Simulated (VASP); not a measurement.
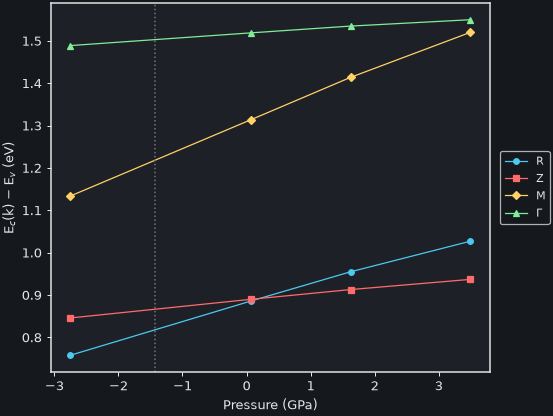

Lowest conduction level at each named k point, counted from the valence-band top at X. One run is left out (dotted line).

System: Ge, space group P4_32_12 (No. 96), 12 atoms in the cell. The cell is scaled at fixed shape and fractional positions. At 19.97 Å³/atom, a = 5.875 Å, c = 6.943 Å (tetragonal axes). VASP 6.6.1; LDA, VASP PAW LDA potentials, release 64 (Ge_d), no spin polarisation, no spin-orbit coupling, 4×4×4 k mesh, 520 eV cutoff.

| pressure | R (eV) | Z (eV) | M (eV) | Γ (eV) | volume (Å³/atom) |
| --- | --- | --- | --- | --- | --- |
| −2.7 GPa | 0.76 | 0.85 | 1.13 | 1.49 | 20.77 |
| 0.1 GPa | 0.89 | 0.89 | 1.31 | 1.52 | 19.97 |
| 1.6 GPa | 0.95 | 0.91 | 1.41 | 1.53 | 19.57 |
| 3.5 GPa | 1.03 | 0.94 | 1.52 | 1.55 | 19.17 |

Q: Estimate the values at −1.4 GPa.

A: Fits through the other points give 0.82 eV at R, 0.87 eV at Z, 1.22 eV at M and 1.50 eV at Γ (straight lines). The run itself gives 0.82, 0.87, 1.22 and 1.50 eV, within 0.01 eV of the estimates.

Q: What are the pressure coefficients?

A: Straight lines through the points have slopes of +43 at R, +15 at Z, +62 at M and +10 at Γ (meV per GPa).

Q: Does the lowest of these conduction levels change place?

A: Going by straight lines between the points, the lowest is the one at R up to about 0.2 GPa and the one at Z beyond.

Spin-orbit coupling is left out, which matters for Ge. LDA, GGA and most meta-GGA functionals understate gaps. This isn't the form of Ge at room conditions, which is diamond.

Run times: 5 timed runs behind this (LDA equation of state; inputs of 12 atoms) took 86 to 90 s of wall time each (median 86 s), on 4 MPI ranks of Intel Xeon 6975P-C (Granite Rapids). Launch command: `mpirun -np 4 vasp_std > vasp.out`. The hosts were shared with other jobs.
